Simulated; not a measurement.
Ag3SI

Input file:

```
crystal:
  lattice:
    - [3.4416866939, 1.9870587392, 2.8101254182]
    - [-3.4416866939, 1.9870587392, 2.8101254182]
    - [0.0, -3.9741174784, 2.8101254182]
  atoms:
    - { symbol: Ag, position: [0.53, 0.8895, 0.0175] }
    - { symbol: Ag, position: [0.0175, 0.53, 0.8895] }
    - { symbol: Ag, position: [0.8895, 0.0175, 0.53] }
    - { symbol: S, position: [0.0319, 0.0319, 0.0319] }
    - { symbol: I, position: [0.5, 0.5, 0.5] }
basis:
  ecutwfc: 420
kpoints:
  mp_grid: { grid: [6, 6, 6] }
hamiltonian:
  xc: pbe
scf:
  occupations: { method: gaussian, width: 0.05 }
output:
  forces: true
  stress: true
  eigenvalues: true
  write_density: true
  write_potential: true
  elf: true
  volumetric_format: npy
```

Command:

```sh
dft run input.yaml --threads 1 --pin off --max-ram 1228MiB --backend cpu --events-out ev --progress --plain --runs-dir out
```

Below, planes, directions and counts refer to the conventional cell (a = 6.88 Å, b = 6.88 Å, c = 8.43 Å, α = 90.00°, β = 90.00°, γ = 120.00°).

Space group R3; not relaxed (largest force 0.4 eV/Å); computed pressure about 3 GPa in this cell.

The calculation used an electronic-structure code, DFT PBE, scalar-relativistic, plane waves, PAW.

Predict the valence pseudo-density and electron localisation function between the atoms.

Ag–S (2.52 Å): ρ at the midpoint is about 0.41 e/Å³; the ELF peaks at about 0.85 in the valence shell of S, 0.8 Å from its nucleus, and drops to about 0.15 between the two atoms.

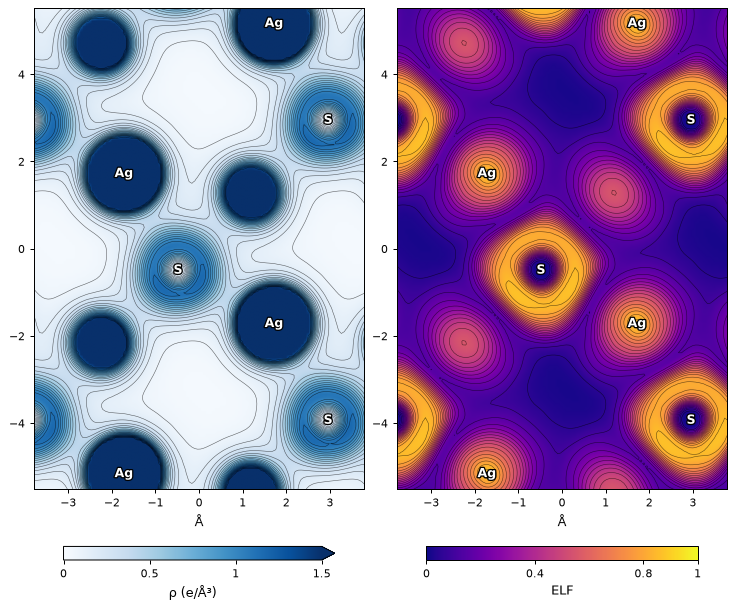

Computed valence pseudo-density and electron localisation function on the (101) plane of the conventional cell, in this order. Atoms just off the plane (Ag, 0.6 Å away) can leave unmarked features too.

The density is the valence pseudo-density of a PAW calculation; it isn't the true density close to the nuclei.

The PBE single point behind this (5 atoms in its input) took 52 s of wall time on one thread (processor not recorded). The program was a development build.
